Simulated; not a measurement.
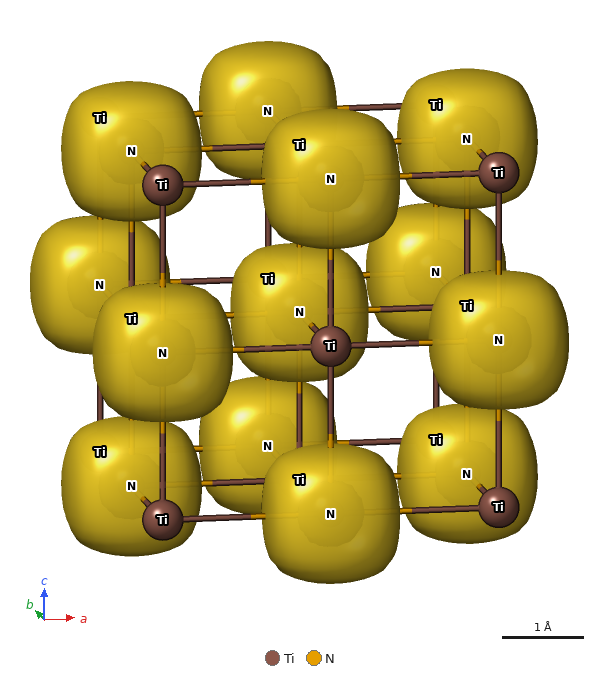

Figure. TiN. Isosurface of the electron localisation function at 0.65 (yellow), seen slightly off an axis. Only the valence region is drawn (cores and ρ < 0.01 e/Å³ removed). Sticks mark near contacts.

Space group Fm-3m; a cell that goes back to a database of computed crystals (as listed there, or changed since), not necessarily the ambient phase; computed without spin polarisation.

These are results of an electronic-structure code, DFT PBE, scalar-relativistic, plane waves, PAW, not measurements.

```
CELL_PARAMETERS angstrom
4.24680 0.00000 0.00000
0.00000 4.24680 0.00000
0.00000 0.00000 4.24680
ATOMIC_POSITIONS crystal
Ti 0.00000 0.00000 0.00000
Ti 0.50000 0.50000 0.00000
Ti 0.50000 0.00000 0.50000
Ti 0.00000 0.50000 0.50000
N 0.50000 0.00000 0.00000
N 0.00000 0.50000 0.00000
N 0.00000 0.00000 0.50000
N 0.50000 0.50000 0.50000
```

**Where are the electrons localised?**

At this value the surface marks out four regions wrapped around N (the valence shell of each), counted in one cell of 8 atoms. Any copies at cell faces, edges or corners count once. Profiles from the grid: Ti–N (2.12 Å): the ELF peaks at about 0.80 in the valence shell of N, 0.7 Å from its nucleus, and is about 0.20 at the midpoint (no shared electron pair shows on this line).

**Does the calculation make it a metal, or give it a gap?**

It has no gap at the Fermi level in this calculation; for some compounds with open d or f shells that is a failure of the functional, or of the magnetic order tried, and not a property.

Time and hardware: a run of the PBE single point behind this (4 atoms in its input) needed 9.2 s of wall time on one thread of Intel Xeon 6975P-C (Granite Rapids), with a peak memory of 0.53 GiB. Launch command: `dft run input.yaml --threads 1 --pin off --max-ram 2560MiB --backend cpu --events-out ev --progress --plain --runs-dir out`. The host was shared, so the time is rough. The program was a development build.
